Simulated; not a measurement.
**SiC: density, localisation and related maps**

Input

```
crystal:
  lattice:
    - [2.9621832941, 0.0, 0.0]
    - [-1.4810916471, 2.6633367767, 0.0]
    - [0.0, 0.0, 5.0481087359]
  atoms:
    - { symbol: Si, position: [0.3338022646, 0.6676045292, 0.5006165085] }
    - { symbol: Si, position: [0.6661977354, 0.3323954708, 1.0006165085] }
    - { symbol: C, position: [0.3364596896, 0.6729193793, 0.8743834915] }
    - { symbol: C, position: [0.6635403104, 0.3270806207, 0.3743834915] }
kpoints:
  mp_grid: { grid: [6, 6, 4] }
  band_path:
    path:
      - [0.0, 0.0, 0.0]
      - [0.5, 0.0, 0.0]
      - [0.3333333333, 0.3333333333, 0.0]
      - [0.0, 0.0, 0.5]
      - [0.5, 0.0, 0.5]
      - [0.3333333333, 0.3333333333, 0.5]
      - [0.0, -0.002604, 0.0]
      - [0.34375, 0.328125, 0.0]
    npoints: 1
hamiltonian:
  xc: hse06
scf:
  occupations: { method: fixed }
  n_extra_bands: 5
output:
  forces: true
  stress: true
  eigenvalues: true
  write_density: true
  write_potential: true
  elf: true
  volumetric_format: npy
```

Launched as:

```sh
dft run input.yaml --threads 4 --pin off --max-ram 5529MiB --backend cpu --events-out ev --progress --plain --runs-dir out
```

Below, planes, directions and counts refer to the conventional cell (a = 2.96 Å, b = 5.33 Å, c = 5.05 Å, α = 90.00°, β = 90.00°, γ = 90.00°).

Space group Cmc2₁; a cell that goes back to a database of computed crystals (as listed there, or changed since), not necessarily the ambient phase; started from the database structure prototype, which need not be the ambient phase; changed on purpose from its base cell (uniaxial x strain -3.7%); computed pressure about 8 GPa in this cell.

Method: DFT, HSE06, plane waves, PAW.

In a PAW calculation such maps are meaningful between the atoms, not at the nuclei.

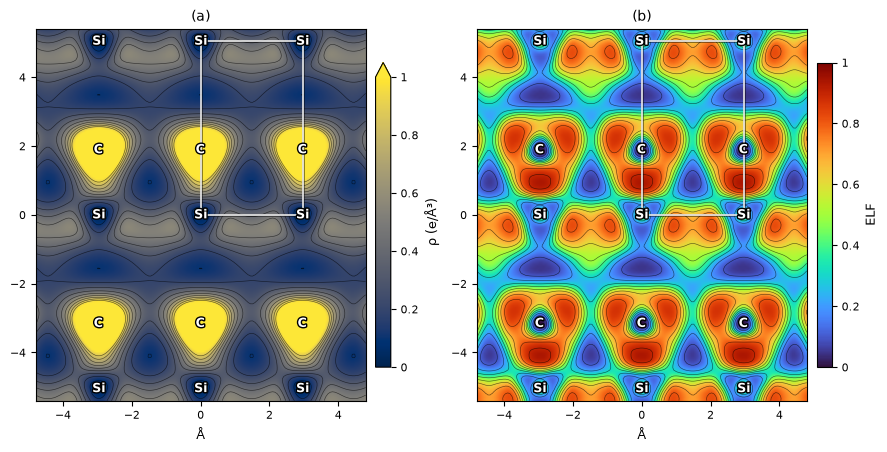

Figure 1. (a) valence charge density (pseudo); (b) ELF on the (010) plane of the conventional cell.

What do the fields say about this system?

Answer. The section cuts through Si and C sites. Atoms just off the plane (Si, 0.9 Å away and C, 0.9 Å away) can leave unmarked features too. Between the atoms the lowest density in this plane is 0.1 e/Å³.

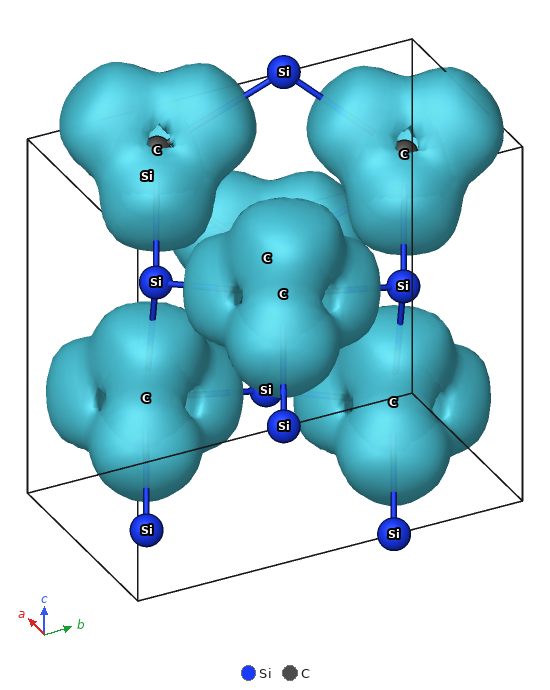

Figure 2. Isosurface of the ELF at 0.7 (cyan), seen at an oblique angle. Only the valence region is drawn (cores and ρ < 0.01 e/Å³ removed). Sticks mark near contacts.

Identify the bonds, lone pairs and shells in this picture.

Answer. At this value the surface marks out four regions on C in which the atom's valence shell and bonds are merged, counted in one cell of 8 atoms. Any copies at cell faces, edges or corners count once. Along the contacts the grid gives the following. Si–C (1.85 Å): the ELF peaks at about 0.95 between the atoms (a covalent bond).

Metal or insulator at this level of theory?

Answer. It is gapped, with a Kohn–Sham gap of 2.8 eV on the k-point mesh (the band edges may lie off the mesh, which would make the gap smaller).

Time and hardware: the HSE06 single point behind this (4 atoms in its input) took 20 s of wall time on 4 threads of Intel Xeon Platinum 8488C (Sapphire Rapids), with a peak memory of 1.1 GiB. The host was shared, so the time is rough. The program was a development build.
